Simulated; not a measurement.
SrLaGaO4

```
Sr La Ga O
1.0
     3.79636    0.00000    0.00000
     0.00000    3.79636    0.00000
     0.00000    0.00000   12.37701
Sr La Ga O
2 2 2 8
Direct
  0.50000 0.50000 0.14180
  0.00000 0.00000 0.64180
  0.00000 0.00000 0.35829
  0.50000 0.50000 0.85829
  0.00000 0.00000 0.00682
  0.50000 0.50000 0.50682
  0.00000 0.50000 0.49493
  0.50000 0.00000 0.99493
  0.50000 0.00000 0.49493
  0.00000 0.50000 0.99493
  0.50000 0.50000 0.33452
  0.00000 0.00000 0.83452
  0.00000 0.00000 0.16872
  0.50000 0.50000 0.66872
```

Space group I4mm; a structure from a database of computed crystals, not necessarily the ambient phase.

These are results of DFT LDA, scalar-relativistic, plane waves, PAW, not measurements.

Core electrons are frozen (PAW), and the valence fields are smoothed inside the atomic spheres.

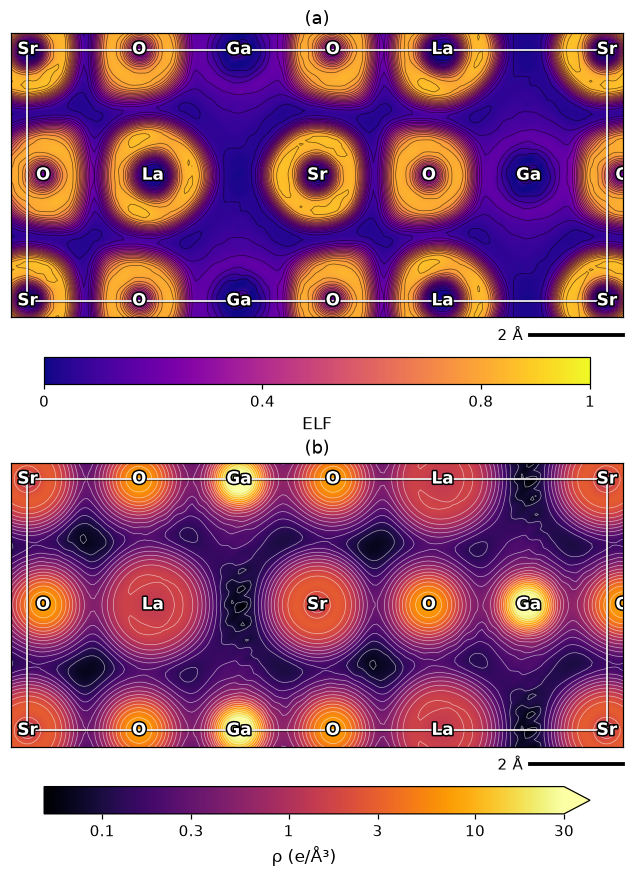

Figure 1. (a) ELF; (b) valence charge density (pseudo) on the (110) plane of the conventional cell.

**What do the fields say about this system?**

The section cuts through Sr, La, Ga and O sites.
La–O (2.35 Å): the density is about 0.52 e/Å³ at the midpoint; the ELF is about 0.25 at the midpoint (an ionic contact with no shared pair).
Sr–O (2.39 Å): ρ at the midpoint is about 0.34 e/Å³; the ELF peaks at about 0.85 in the valence shell of O, 0.6 Å from its nucleus, and drops to about 0.10 between the two atoms; an ionic contact with no shared pair.
Ga–O (2.00 Å): ρ is about 0.61 e/Å³ halfway; the ELF peaks at about 0.80 in the valence shell of O, 0.6 Å from its nucleus, and is about 0.30 at the midpoint.
Ga–O (2.13 Å): ρ at the midpoint is about 0.46 e/Å³; the ELF peaks at about 0.85 in the valence shell of O, 0.6 Å from its nucleus, and is about 0.25 at the midpoint; no shared electron pair shows on this line.
Between the atoms the lowest density in this plane is 0.05 e/Å³.
The features right at Sr and La lie inside the PAW spheres, where the map follows smoothed inner orbitals and isn't to be read closely.

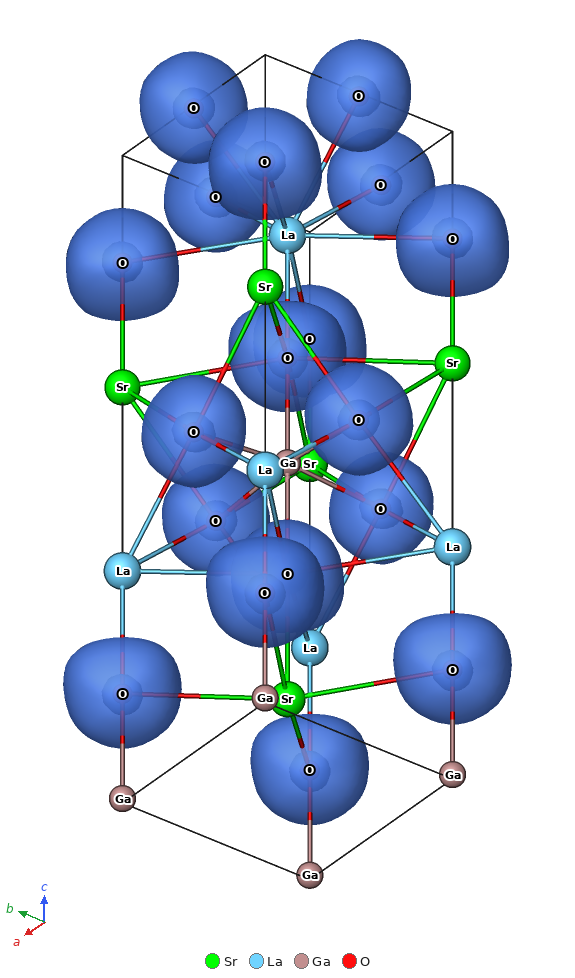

Figure 2. Isosurface of the ELF at 0.65 (blue), seen at an oblique angle. Core shells and regions of very low density are left out. Sticks mark near contacts.

**What do the ELF domains correspond to?**

The ELF exceeds this value in eight regions wrapped around O (the valence shell of each), counted in one cell of 14 atoms. Regions shared between cells count once.


Ga–O (1.90 Å): the ELF peaks at about 0.80 in the valence shell of O, 0.6 Å from its nucleus, and is about 0.30 at the midpoint.

**Does the calculation give a band gap?**

It is gapped, with a Kohn–Sham gap of 3.2 eV on the k-point mesh (the band edges may lie off the mesh, which would make the gap smaller).

Run time: the LDA cell relaxation behind this (7 atoms in its input) needed 42 s of wall time on 4 threads of Intel Xeon Platinum 8375C (Ice Lake), with a peak memory of 0.57 GiB. Command: `dft run input.yaml --threads 4 --pin off --max-ram 10240MiB --backend cpu --events-out ev --progress --plain --runs-dir out`. The host was shared, so the time is rough. The program was a development build.
